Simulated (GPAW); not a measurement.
System: BaTiO₃ (space group P4mm).

How it was computed, with GPAW 26.7.0: PAW DFT in plane waves, on a grid or in atomic orbitals, no spin polarisation; energies at scaled volumes of the given cell, shape and fractions fixed, counted from the fit's minimum, third-order Birch-Murnaghan fit. All runs: no spin polarisation.

k mesh 4×4×4; occupations Fermi–Dirac; smearing width 0.05 eV; wave cutoff 800 eV.

Settings that differ: optB88-vdW: potentials GPAW-PAW-data-sets-(gpaw-data-1.2.1); vdW-DF: potentials GPAW-PAW-data-sets-(gpaw-data-1.2.1); PBE: potentials PAW-data-sets-made-by gpaw-setup-for-the-functional.

What does the calculation give for the energy against volume, with one curve for each functional? The cases: optB88-vdW; vdW-DF; PBE.

The fitted equilibrium volumes, smallest first, are optB88-vdW 13.070, PBE 13.164, vdW-DF 13.613 Å³/atom. The fitted bulk moduli, smallest first, are vdW-DF 150.1, PBE 160.3, optB88-vdW 168.1 GPa.

optB88-vdW:
| volume (Å³/atom) | energy (meV/atom) |
| --- | --- |
| 12.08 | 44.84 |
| 12.34 | 23.56 |
| 12.60 | 9.53 |
| 12.86 | 1.87 |
| 13.11 | 0.07 |
| 13.37 | 3.49 |
| 13.63 | 11.58 |

vdW-DF:
| volume (Å³/atom) | energy (meV/atom) |
| --- | --- |
| 12.08 | 99.40 |
| 12.34 | 66.20 |
| 12.60 | 40.62 |
| 12.86 | 21.79 |
| 13.11 | 9.17 |
| 13.37 | 2.09 |
| 13.63 | 0.00 |

PBE:
| volume (Å³/atom) | energy (meV/atom) |
| --- | --- |
| 12.08 | 51.89 |
| 12.34 | 28.96 |
| 12.60 | 13.18 |
| 12.86 | 3.76 |
| 13.11 | 0.11 |
| 13.37 | 1.56 |
| 13.63 | 7.65 |

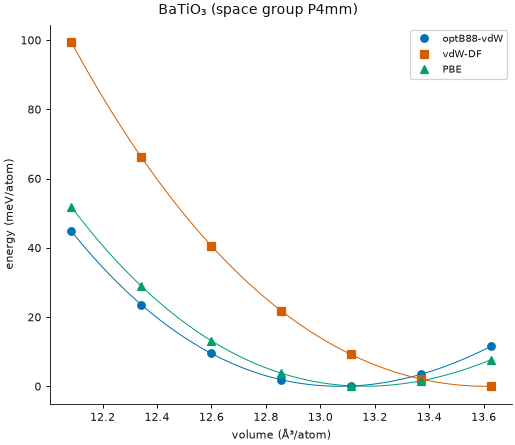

Limits of the calculation: coarse k mesh; the fit and the printed pressures may not fully agree, or the minimum may lie near the end of the range (vdW-DF); the atomic fractions, and in a volume scan the shape, are frozen while scaling, which makes layered, chain and framework solids too stiff.

Wall-clock times with 5 atoms in the input: optB88-vdW equation of state, 3.6 min on one thread of Intel Xeon Platinum 8488C (Sapphire Rapids); vdW-DF equation of state, 4.9 min on one thread of Arm Neoverse V2; PBE equation of state, 8.7 min on one thread of Arm Neoverse N1. This isn't a like-for-like benchmark. The hosts were shared with other jobs.
